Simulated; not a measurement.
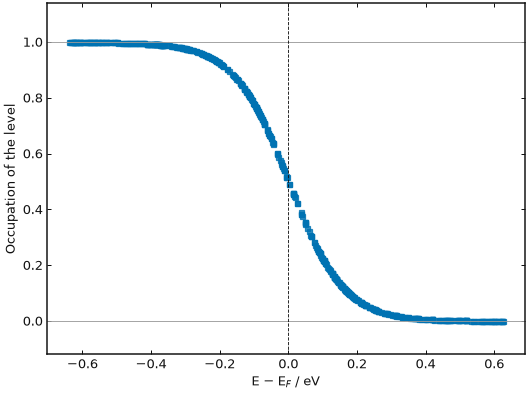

Occupations of the one-electron levels of the k mesh against their energy, from a run on Y, space group P6_3/mmc (No. 194), 2 atoms in the cell, with the program.

Q: Which smearing scheme was used (Fermi-Dirac, Gaussian, Methfessel-Paxton or cold), and about what width?

A: Fermi-Dirac smearing with a width of 0.08 eV. The occupations stay between 0 and 1 and have long exponential tails; the slope at the Fermi level is 1/(4 × width).

The run behind this (2 atoms in its input) took 26 s of wall time on one thread of Intel Xeon Platinum 8488C (Sapphire Rapids), with a peak memory of 0.79 GiB. The host was shared, and the program was a development build.
